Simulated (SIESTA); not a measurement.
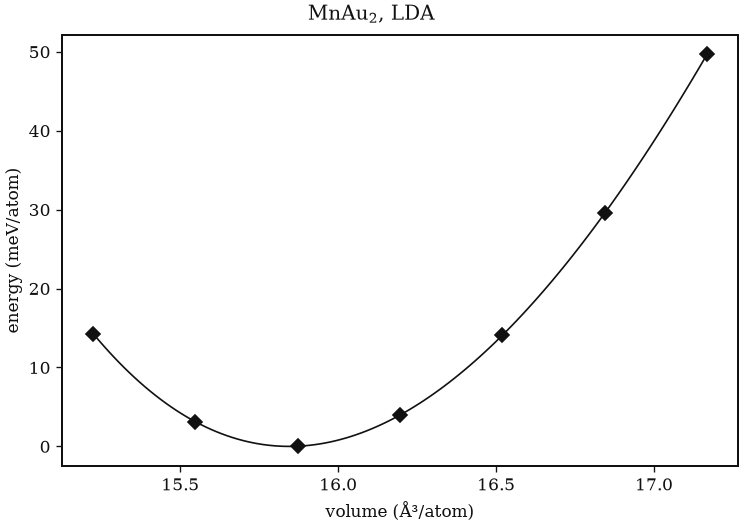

The figure shows the energy against volume for MnAu₂, space group I4/mmm (No. 139).

Structure:
```cif
data_structure
_symmetry_space_group_name_H-M 'P 1'
_symmetry_Int_Tables_number 1
_cell_length_a 4.9102
_cell_length_b 4.9102
_cell_length_c 4.9102
_cell_angle_alpha 139.948
_cell_angle_beta 139.948
_cell_angle_gamma 57.932
_cell_volume 48.59
loop_
_atom_site_label
_atom_site_type_symbol
_atom_site_fract_x
_atom_site_fract_y
_atom_site_fract_z
_atom_site_occupancy
Au1 Au 0.65000 0.65000 0.00000 1
Au2 Au 0.35000 0.35000 0.00000 1
Mn1 Mn 0.00000 0.00000 0.00000 1
```

Computed with SIESTA 5.4.2: DFT in numerical atomic orbitals with pseudopotentials, collinear spins; energies at scaled volumes of the given cell, shape and fractions fixed, counted from the fit's minimum, third-order Birch-Murnaghan fit. Level: LDA, collinear spin.

k mesh 8×8×8; occupations Fermi–Dirac; smearing width 0.05 eV; potentials PseudoDojo 0.4 standard, converted to PSML, two zetas on semicore shells; program settings basis DZP, mesh cutoff 800 Ry.

From this curve and the settings, what does the calculation give for the pressure and cell moment at the same points?

The pressure falls from 7.68 GPa at volume 15.22 Å³/atom to −10.99 GPa at 17.17 Å³/atom, and changes sign near 15.85 Å³/atom. The cell moment rises from 3.86 μB at volume 15.22 Å³/atom to 4.08 μB at 17.17 Å³/atom.

```json
{"volume (Å³/atom)": "15.22", "pressure (GPa)": "7.68", "cell moment (μB)": "3.86"}
{"volume (Å³/atom)": "15.55", "pressure (GPa)": "3.46", "cell moment (μB)": "3.90"}
{"volume (Å³/atom)": "15.87", "pressure (GPa)": "-0.27", "cell moment (μB)": "3.93"}
{"volume (Å³/atom)": "16.20", "pressure (GPa)": "-3.55", "cell moment (μB)": "3.97"}
{"volume (Å³/atom)": "16.52", "pressure (GPa)": "-6.38", "cell moment (μB)": "4.00"}
{"volume (Å³/atom)": "16.84", "pressure (GPa)": "-8.85", "cell moment (μB)": "4.04"}
{"volume (Å³/atom)": "17.17", "pressure (GPa)": "-10.99", "cell moment (μB)": "4.08"}
```

Caveats: coarse k mesh; mulliken charges of long orbitals; short basis over semicore shells; spin-orbit coupling left out, heavy elements; the atomic fractions, and in a volume scan the shape, are frozen while scaling, which makes layered, chain and framework solids too stiff.

Cost: the LDA equation of state behind this (3 atoms in its input) took 16 min (wall time) on one thread of Intel Xeon 6975P-C (Granite Rapids). The host was shared with other jobs.
